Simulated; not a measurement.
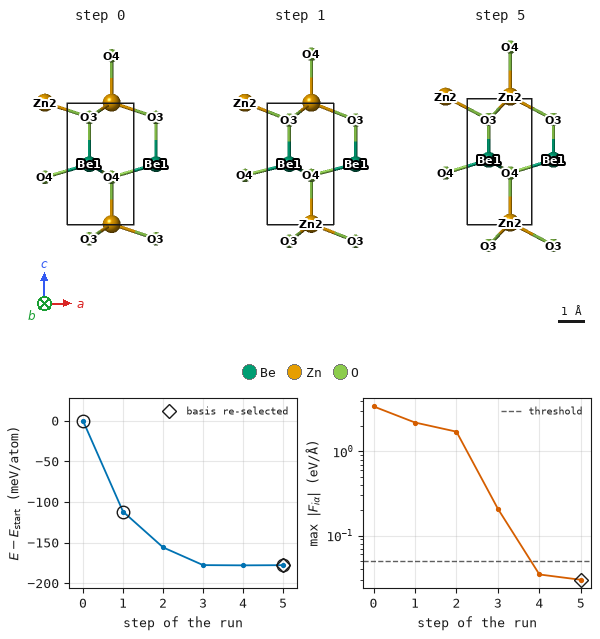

Frames of a relaxation of a crystal of BeZnO₂ (a generated structure, set up in P3m1) (coarse preliminary run), marked on the history of the run. Style: ball-and-stick. Shown: the cell of the calculation, along the b axis.

Case: Mg → Be on all its sites, cell and atoms relaxed.

Method: DFT PBE, scalar-relativistic, plane waves, PAW.

The input:
```yaml
crystal:
  lattice:
    - [3.0566179692, 0.0, 0.0]
    - [-1.5283089846, 2.647108811, 0.0]
    - [0.0, 0.0, 4.8214177861]
  atoms:
    - { symbol: Be, position: [0.3333333333, 0.6666666667, 0.4968292541] }
    - { symbol: Zn, position: [0.6666666667, 0.3333333333, 0.0037547932] }
    - { symbol: O, position: [0.3333333333, 0.6666666667, 0.8823851872] }
    - { symbol: O, position: [0.6666666667, 0.3333333333, 0.3890307655] }
basis:
  ecutwfc: 420
kpoints:
  mp_grid: { grid: [6, 6, 4] }
hamiltonian:
  xc: pbe
scf:
  occupations: { method: gaussian, width: 0.1 }
output:
  forces: true
  stress: true
  eigenvalues: true
relax:
  adjacent_minimum: "off"
  f_tol: 0.05
  max_steps: 60
  cell: { stress_tol: 0.5 }
```

Run as
```bash
dft run input.yaml --threads 1 --pin off --max-ram 2560MiB --backend cpu --events-out ev --progress --plain --runs-dir out
```

Describe the path.

Answer. The atom that moves furthest relative to the cell is O3 (0.24 Å along −c). By element the largest moves are O 0.24 Å, Be 0.09 Å, Zn 0.06 Å. Cell: a = b 3.057 → 2.968 Å (−2.9 %), c 4.821 → 5.000 Å (+3.7 %). Volume −2.2 %. Near-neighbour distances that change, for instance: Be1–O3 1.859 → 1.596 Å, Zn2–O4 1.858 → 1.968 Å, Zn2–O3 1.859 → 1.940 Å, Be1–O4 1.840 → 1.793 Å. Among the angles between lasting bonds that change: Zn2–O3–Zn2 110.6° → 99.8°, O3–Zn2–O3 110.6° → 99.8°, O3–Zn2–O4 108.3° → 118.0°. The space group stays P3m1 (No. 156). Over 4 accepted moves (5 points after the start) the energy falls by 178 meV per atom. The largest force component goes from 3.4 to 0.03 eV/Å. The pressure goes from 5.20 to −0.02 GPa. At 1 point the geometry stayed and the basis and grid were re-selected for the new cell (energy shift of 0.2 meV per atom at most each time). From step 0 to 1: O3 moves most (0.10 Å), volume −1.2 %, energy −112 meV per atom. From step 1 to 5: O3 moves most (0.14 Å), volume −1.0 %, energy −65.9 meV per atom.

```tsv
step	E − E(0), meV/atom	largest force component, eV/Å	pressure, GPa	volume, Å³/atom	note
0	0.00	3.4344	5.20	9.753	
1	-111.76	2.2104	2.39	9.635	
2	-155.74	1.7202	2.63	9.475	
3	-177.57	0.2079	0.06	9.543	
4	-177.87	0.0345	0.03	9.537	
5	-177.63	0.0298	-0.02	9.537	same geometry, new basis
```

Cost: the PBE cell relaxation behind this (4 atoms in its input) needed 13 s on one thread of Intel Xeon Platinum 8259CL (Skylake/Cascade Lake), with a peak memory of 0.39 GiB. The host was shared, so the time is rough. The program was a development build.
